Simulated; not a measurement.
System: Ti, space group Im-3m (No. 229).

Starting cell:
```xyz
8
Lattice="3.2820 3.2820 -3.2820 3.2820 -3.2820 3.2820 -3.2820 -3.2820 -3.2820" Properties=species:S:1:pos:R:3 pbc="T T T"
Ti   -1.6410   -1.6410   -1.6410
Ti    0.0000    0.0000   -3.2820
Ti    0.0000   -3.2820    0.0000
Ti    1.6410   -1.6410   -1.6410
Ti    0.0000    0.0000    0.0000
Ti    1.6410    1.6410   -1.6410
Ti    1.6410   -1.6410    1.6410
Ti    3.2820    0.0000    0.0000
```

Method: one atom of a crystal moved along a line, all else fixed, by plane-wave density functional theory with PAW datasets, free energies less that of the undisturbed cell; scalar-relativistic. Level: r2SCAN, no spin polarisation.

wave cutoff 500 eV; k mesh 10×10×10; occupations Gaussian; smearing width 0.15 eV; k shift (0, 0, 0) (mesh steps); start as given; moved atom 1; direction (0.5774, 0.5774, 0.5774) (Cartesian unit vector).

The points at displacement −0.225, −0.075, 0.15 and 0.3 follow from computed ones by symmetry.

Predict the energy change and force along the direction (sum over moved atoms) against displacement. The displacement takes the values −0.3000, −0.2250, −0.1500, −0.0750, 0.0000, 0.0375, 0.0750, 0.1125, 0.1500, 0.1875, 0.2250, 0.2625, 0.3000 Å.

The energy rises on both sides of the starting structure, which is therefore the lowest of these points. The energy change is 0.1032 eV/cell at displacement −0.3000 Å and 0.1032 eV/cell at 0.3000 Å; the lowest computed point is at displacement 0.0000 Å (0.0000 eV/cell), and no other minimum shows. The force along the direction (sum over moved atoms) falls from 0.93 eV/Å at displacement −0.3000 Å to −0.93 eV/Å at 0.3000 Å, and changes sign near 0.000 Å. The harmonic force constant k (E = k x²/2 near the start) is 1.32 eV/Å².

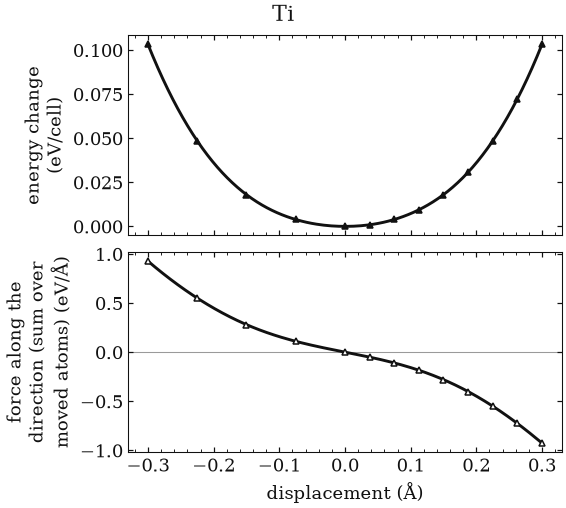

Note: reference crystal is not relaxed.

Time and hardware: 9 of the runs behind this (r2SCAN single point; inputs of 8 atoms) took 13 to 54 s of wall time each (median 44 s), on 2 threads of Intel Xeon 6975P-C (Granite Rapids). Launch command: `dft run input.yaml --threads 2 --pin off --max-ram 5120MiB --backend cpu --events-out ev --progress --plain --runs-dir out`. The hosts were shared, so the times are rough. The program was a development build.
